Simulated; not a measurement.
Consider HfO2.

The calculation's input:

```
crystal:
  lattice:
    - [5.24650629, 0.0, 0.0]
    - [0.0, 5.030368924, 0.0]
    - [0.0, 0.0, 5.1098920052]
  atoms:
    - { symbol: Hf, position: [0.0327564825, 0.2668120232, 0.2399633115] }
    - { symbol: Hf, position: [0.4672435175, 0.2668120232, 0.7399633115] }
    - { symbol: Hf, position: [0.5327564825, 0.7331879768, 0.2399633115] }
    - { symbol: Hf, position: [0.9672435175, 0.7331879768, 0.7399633115] }
    - { symbol: O, position: [0.3656608023, 0.0681958556, 0.3826913828] }
    - { symbol: O, position: [0.1343391977, 0.0681958556, 0.8826913828] }
    - { symbol: O, position: [0.7308114833, 0.4620481837, 0.4903453058] }
    - { symbol: O, position: [0.7691885167, 0.4620481837, 0.9903453058] }
    - { symbol: O, position: [0.2691885167, 0.5379518163, 0.9903453058] }
    - { symbol: O, position: [0.2308114833, 0.5379518163, 0.4903453058] }
    - { symbol: O, position: [0.8656608023, 0.9318041444, 0.3826913828] }
    - { symbol: O, position: [0.6343391977, 0.9318041444, 0.8826913828] }
kpoints:
  mp_grid: { grid: [4, 4, 4] }
  band_path:
    path:
      - [0.0, 0.0, 0.0]
      - [0.5, 0.0, 0.0]
      - [0.5, 0.5, 0.0]
      - [0.0, 0.5, 0.0]
      - [0.0, 0.0, 0.5]
      - [0.5, 0.0, 0.5]
      - [0.5, 0.5, 0.5]
      - [0.0, 0.5, 0.5]
      - [0.1, 0.5, 0.0]
      - [0.270833, -0.5, 0.354167]
    npoints: 1
hamiltonian:
  xc: hse06
scf:
  occupations: { method: fixed }
  n_extra_bands: 7
output:
  forces: true
  stress: true
  eigenvalues: true
  write_density: true
  write_potential: true
  elf: true
  volumetric_format: npy
```

Below, planes, directions and counts refer to the conventional cell (a = 5.25 Å, b = 5.03 Å, c = 5.11 Å, α = 90.00°, β = 90.00°, γ = 90.00°).

Space group Pca2₁; a cell that goes back to a database of computed crystals (as listed there, or changed since), not necessarily the ambient phase; started from the database structure prototype, which need not be the ambient phase; changed on purpose from its base cell (uniaxial z strain +1.0%); computed pressure about −2 GPa in this cell.

All numbers below come from an electronic-structure code, DFT, HSE06, plane waves, PAW.

**What can the converged valence pseudo-density and electron localisation function tell about the bonding?**

Hf–O (2.03 Å): ρ at the midpoint is about 0.88 e/Å³; the ELF peaks at about 0.85 in the valence shell of O, 0.6 Å from its nucleus, and drops to about 0.20 between the two atoms; no shared electron pair shows on this line.
Hf–O (2.12 Å): ρ is about 0.69 e/Å³ halfway; the ELF peaks at about 0.85 in the valence shell of O, 0.6 Å from its nucleus, and drops to about 0.20 between the two atoms; no localised pair shows between them.
Hf–O (2.24 Å): ρ is about 0.5 e/Å³ halfway; the ELF peaks at about 0.85 in the valence shell of O, 0.6 Å from its nucleus, and drops to about 0.15 between the two atoms (no shared electron pair shows on this line).

**Metal or insulator at this level of theory?**

It is gapped, with a Kohn–Sham gap of 6.0 eV at the computed k-points, an upper bound to the gap of this method.

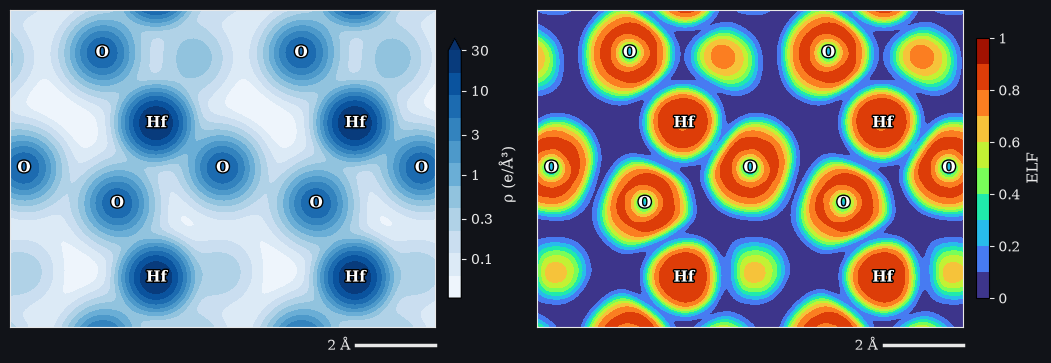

Computed valence pseudo-density and electron localisation function on the (101) plane of the conventional cell, in this order. Atoms just off the plane (O, 0.8 Å away) can leave unmarked features too.

The density is the valence pseudo-density of a PAW calculation; it isn't the true density close to the nuclei.

The HSE06 single point behind this (12 atoms in its input) took 1.8 min on one NVIDIA H100 GPU, with 2 threads of AMD EPYC 7R13 (Zen 3). The host was shared, so the time is rough. The program was a development build.
